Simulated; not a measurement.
Single-point calculation, with input and output: WS2

WS2 (R3m, 3 atoms in the cell), computed with DFT, PBE, dispersion d3bj, plane waves, PAW, no spin polarisation.

The structure derives from an entry of the Crystallography Open Database. Some settings of this run were made unusual or wrong on purpose.

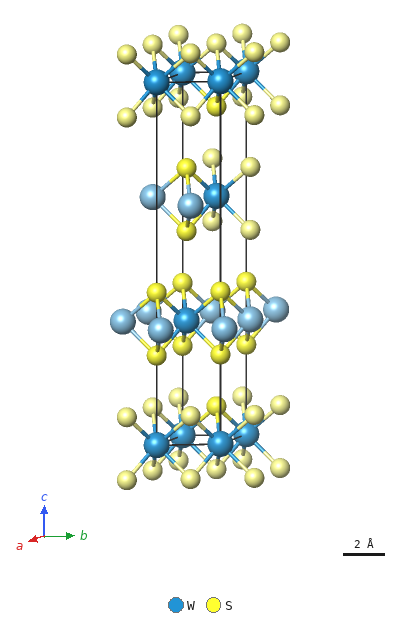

Figure 1. The input geometry (ball-and-stick view of the cell 3 times as large as that of the calculation, set on its symmetry axes, seen slightly off an axis; neighbours outside the cell are drawn fainter). Near neighbours in the crystal (not all of them lie inside the picture): W has 6 S at 2.41 Å; S has 3 W at 2.41 Å.

## The input
```yaml
crystal:
  lattice:
    - [1.5786015496, 0.9114060296, 6.0393062431]
    - [-1.5786015496, 0.9114060296, 6.0393062431]
    - [0.0, -1.8228120591, 6.0393062431]
  atoms:
    - { symbol: W, position: [0.0006554627, 0.0006554627, 0.0006554627] }
    - { symbol: S, position: [0.2472223803, 0.2472223803, 0.2472223803] }
    - { symbol: S, position: [0.420822157, 0.420822157, 0.420822157] }
basis:
  ecutwfc: 420
kpoints:
  mp_grid: { grid: [12, 11, 13] }
hamiltonian:
  xc: pbe
  dispersion: d3bj
scf:
  occupations: { method: gaussian, width: 0.02 }
  max_iter: 80
output:
  forces: true
  eigenvalues: true
  stress: true
```

Hardware: 1 thread of Intel Xeon @ 2.90GHz (Ice Lake), 16 GiB of memory available, shared host.

Launched with:
```bash
dft run input.yaml --threads 1 --pin off --max-ram 2560MiB --backend cpu --events-out ev --progress --plain --runs-dir out
```

## Log
```
Warning: crystal.symmetry: narrowed to the stabiliser of the k-point mesh — unitary ops 6 → 1; excluded 5 operations that carry a point of the 12×11×13 mesh (shift [0, 0, 0]) off the mesh (the run samples exactly the mesh kpoints.mp_grid names, as under crystal.symmetry.detect: false, and its converged state has the mesh's symmetry, not the crystal's; ε∞, the Born charges and the force constants of a linear response (`dielectric:` by the response, `phonons.method: dfpt`) are averaged over those of the crystal's operations that the state keeps within a tolerance, where `mesh_tensors`, `unaveraged_element` or `gamma_mean_max_change_ev_ang2` stands beside them; a row that `dielectric.field_direction` solves alone is averaged likewise, with nothing beside; a Γ-centred mesh of equal divisions is mapped onto itself by every operation and keeps the whole group, as does a half-shifted one under kpoints.further_shifts: images)
basis.fft_grid_basis auto: the FFT boxes are laid along the combinations [[1, 0, -1], [0, 1, -1], [0, 0, 1]] of the cell's own vectors, 3.157, 3.157 and 6.308 Å long. The dense box has 24×24×45 points. Along the cell's own vectors, as sized, it would have 45×45×45, 3.52 times as many. Of the 6 symmetry operations that the crystal satisfies within crystal.symmetry.tolerance (time reversal apart; of a slab, those that keep its plane) the dense box along the cell's own vectors carries 6, and the one as laid loses 4 of those. basis.fft_grid_basis: typed keeps the cell's own vectors: state it where this run's energies or levels are differenced outside the engine with another run's, or held beside a run that keeps those vectors.
Engine: dft, x86_64-unknown-linux-gnu
Pseudopotentials: kind: paw
Pseudopotential: W, paw, valence charge 14, recommended cutoff 420 eV (normal), W.paw
Pseudopotential: S, paw, valence charge 6, recommended cutoff 420 eV (normal), S.paw
Functional definition: PBE
  parameter kappa = 0.804
  parameter beta = 0.06672455060314922
  exchange = pbe_x(kappa = kappa, mu = beta*pi^2/3)
  correlation = pbe_c(beta = beta)
Crystal: 3 atoms, lattice volume = 52.134 Å³
Basis set: ecut = 420 eV, 999 PW (Γ), FFT grids on a1−a3, a2−a3, a3, exchange–correlation on 48×48×90 points (8 copies of the dense FFT grid, shifted against one another)
Bands: 17, of which v1, the nominal top of the filled ones, is band 13 counted from 1 (12 counted from 0)
Symmetry: 1 space group operations
k-points: 859 of 1716 (time reversal used)
Non-local potential: W, projectors of the file, l = 0: 3, l = 1: 2, l = 2: 2, l = 3: 1
Non-local potential: S, projectors of the file, l = 0: 2, l = 1: 2, l = 2: 2
PAW form: soft (Blöchl's): semilocal exchange-correlation on the pseudo side does not see the compensation charge
PAW one-centre angular grid: W, 590 points (default); XC on 64 Gauss nodes
PAW one-centre angular grid: S, 110 points (default); XC on 64 Gauss nodes
Initial density: superposition of atomic densities (neutral atoms: chi_scale 0, normalization atom), corrected by the library's trained network
Initial wavefunctions: pseudopotential atomic-orbital guess
Functional: x = pbe(κ = 0.804, μ = 0.2195149727645171), c = pbe(β = 0.06672455060314922)
SCF iter   1: F=—  HF=-12192.653470 eV  |F-HF|=—  |Δ(HF+E_count)|=         —  Δρ=5.16e-3  dr2=5.35e-3  ethr=1.77e-3  ⟨swp⟩=6.0  Hψ=87096  notcnv=0
preconditioner: auto → none  [insulator: Δε(μ)=0.976 eV  Ē_g=8.836 eV  σ=0.020 eV  W_gap=1.00  n_scr=16 (ndim 8)  ℏωp=21.8 eV  f_vac=0.009  D(μ)=0.00/eV (n_scr^D=0)  ε∞_Penn≈7.1]
SCF iter   2: F=—  HF=-12192.656728 eV  |F-HF|=—  |Δ(HF+E_count)|=   3.26e-3  Δρ=2.66e-3  dr2=1.73e-3  ethr=2.06e-5  ⟨swp⟩=2.2  Hψ=29685  notcnv=0
SCF iter   3: F=—  HF=-12192.658748 eV  |F-HF|=—  |Δ(HF+E_count)|=   2.02e-3  Δρ=7.21e-4  dr2=6.23e-4  ethr=6.64e-6  ⟨swp⟩=2.0  Hψ=24052  notcnv=0
SCF iter   4: F=—  HF=-12192.658692 eV  |F-HF|=—  |Δ(HF+E_count)|=   5.54e-5  Δρ=1.42e-4  dr2=1.56e-5  ethr=2.40e-6  ⟨swp⟩=2.0  Hψ=20589  notcnv=0
SCF iter   5: F=—  HF=-12192.658695 eV  |F-HF|=—  |Δ(HF+E_count)|=   2.47e-6  Δρ=2.35e-5  dr2=6.84e-7  ethr=6.00e-8  ⟨swp⟩=2.0  Hψ=21147  notcnv=0
SCF iter   6: F=-12192.658695 eV  HF=-12192.658695 eV  |F-HF|=7.96e-9  |Δ(HF+E_count)|=   4.10e-8  Δρ=5.96e-6  dr2=2.92e-8  ethr=3.85e-10  ⟨swp⟩=6.1  Hψ=72628  notcnv=0
SCF 1 converged in 6 iterations: F = -12192.658695 eV  dr2 = 2.92e-8
  greatest PAW one-centre occupation: 1.000 electrons in one spin orbital (limit 2), on the W atom at site 0 (counted from 0), in its partial waves of l = 0
```

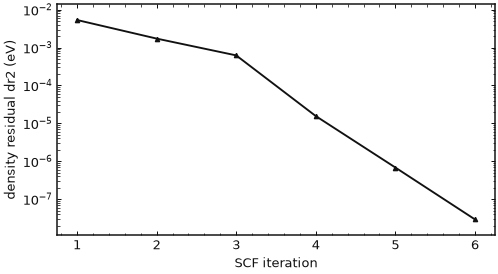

Figure 2. Convergence of the self-consistent field: density residual dr2 against the SCF iteration. The residual falls at every step.

```
SCF converged after 6 iterations
Free energy (F): -12192.658695 eV
Harris-Foulkes:  -12192.658695 eV  (|F-HF|=7.96e-9)
Internal energy: -12192.658695 eV  (E = F + TS)
E sigma→0 (E₀):  -12192.658695 eV
Fermi energy:    12.600348 eV
--- Per-component energies (eV) ---
  E_band       = -177.213217
  E_kinetic    = 667.339119
  E_local      = -1662.093460  (includes V_loc(G=0)·N_el)
  E_nonlocal   = 57.434043
  E_hartree    = 655.470972
  E_xc         = -462.631292
  E_vxc        = -415.691989  (∫ρ·V_xc dr)
  E_paw        = -9763.171121  (= ΣΔE_a)
  E_vpaw       = -135.137330  (= ΣTr[D̂ρ^β])
  E_aug_tail   = -0.000062  (compensation charges beyond the density's cutoff)
  E_ewald      = -1683.696209
  E_disp       = -1.310686  (pairwise vdW)
  E_smearing   = -0.000000  (= −TS)
  E_closure    = 0.000000  (closes the sum)
  Σ components = -12192.658695   (vs F -12192.658695, Δ=0.00e0)
--- Forces (eV/Å), atoms counted from 1 ---
  atom   1  W      0.00000078    -0.00001040    -0.00094293
  atom   2  S     -0.00000399     0.00000487     0.00013790
  atom   3  S      0.00000314     0.00000577     0.00080169
  max |Σ_I F_I| component: 3.35e-6 eV/Å
--- Stress (GPa, compression-positive) ---
        0.026849      -0.000009       0.000025
       -0.000009       0.026634       0.000015
        0.000025       0.000015       0.024680
  P = ⅓ Tr σ = 0.0261 GPa (0.261 kbar)
--- Band table (eV; the first three rows and the last of 859) ---
  k-point 0: bands = ["-62.4629", "-26.7645", "-26.5826", "-26.5826", "-3.5872", "-1.5259", "4.3493", "8.6199", "8.6199", "9.8321", "9.8321", "10.7560", "10.8324", "14.2998", "14.2998", "14.6116", "14.6116"]
  k-point 1: bands = ["-62.4618", "-26.7606", "-26.6039", "-26.5875", "-3.4850", "-1.4980", "4.4767", "8.3585", "8.7206", "9.4596", "9.6689", "10.7362", "10.9703", "14.2336", "14.3367", "14.4516", "14.5592"]
  k-point 2: bands = ["-62.4588", "-26.7499", "-26.6627", "-26.6012", "-3.1907", "-1.4177", "4.8301", "7.7292", "8.7490", "9.0023", "9.2784", "10.6415", "10.9153", "13.7046", "14.3299", "14.4621", "14.9132"]
  k-point 858: bands = ["-62.4445", "-26.9323", "-26.6983", "-26.6702", "-1.2446", "-1.1087", "5.0287", "6.0667", "7.1852", "8.0438", "8.9310", "9.8047", "10.6320", "14.3184", "14.8035", "15.2997", "16.3353"]
```

## What the run reported

```json
{"quantity": "outcome", "value": "converged"}
{"quantity": "space group (tolerance 0.01 Å)", "value": "R3m (160)"}
{"quantity": "electrons treated", "value": "26"}
{"quantity": "free energy", "value": "−12192.6587 eV"}
{"quantity": "Fermi energy", "value": "12.600 eV"}
{"quantity": "gap on the k-point mesh", "value": "0.97 eV"}
{"quantity": "pressure", "value": "0.03 GPa"}
{"quantity": "largest force (length of the vector)", "value": "0.001 eV/Å"}
{"quantity": "wall time", "value": "58 s"}
{"quantity": "peak memory", "value": "1 GiB"}
```

## Notes

The input was spoiled on purpose: a mesh that breaks the symmetry (`kpoints.mp_grid.grid`). It hardly changed the energy here: the run converged to that of the sound run within 1 meV per atom. The program warns: the k-point mesh lowers the symmetry that the run can use.
